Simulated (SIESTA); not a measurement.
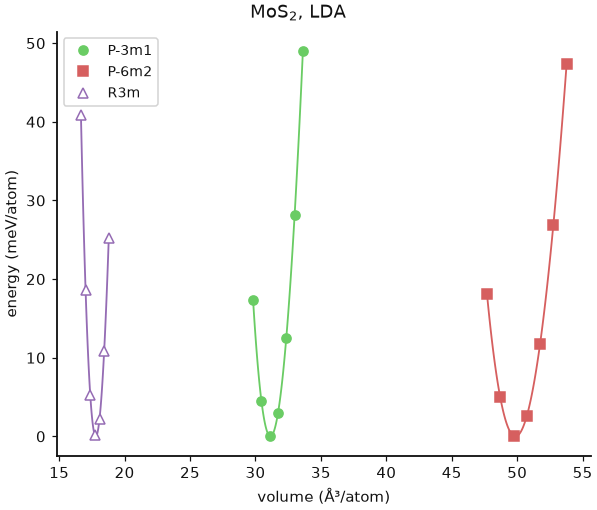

Plotted: energy against volume, with one curve for each structure, for MoS₂. Each energy curve has its own zero, so the curves don't rank the structures.

Method: DFT in numerical atomic orbitals with pseudopotentials, no spin polarisation; energies at scaled volumes of the given cell, shape and fractions fixed, counted from the fit's minimum, third-order Birch-Murnaghan fit (SIESTA 5.4.2). Level: LDA.

occupations Fermi–Dirac; smearing width 0.05 eV; potentials PseudoDojo 0.4 standard, converted to PSML, two zetas on semicore shells.

Settings that differ: P-3m1: k mesh 10×10×2; P-6m2: k mesh 10×10×2; R3m: k mesh 10×10×10.

> Order the curves by fitted equilibrium volume, smallest first.

R3m 17.798, P-3m1 31.143, P-6m2 49.864 Å³/atom.

> Order the curves by fitted bulk modulus, smallest first.

P-6m2 56.6, P-3m1 91.1, R3m 161.0 GPa.

Keep in mind: mulliken charges mean little with such far-reaching orbitals; the atomic fractions, and in a volume scan the shape, are frozen while scaling, which makes layered, chain and framework solids too stiff.

Wall times, where recorded: LDA single point (6 runs, 3 atoms), 4 to 4.6 min each; LDA equation of state (3 runs, 3 to 6 atoms), 9.6 to 30 min each. They ran on one thread of Intel Xeon 6975P-C (Granite Rapids) or Intel Xeon at 2.5 GHz (Skylake/Cascade Lake). This isn't a like-for-like benchmark. The hosts were shared, so the times are rough.
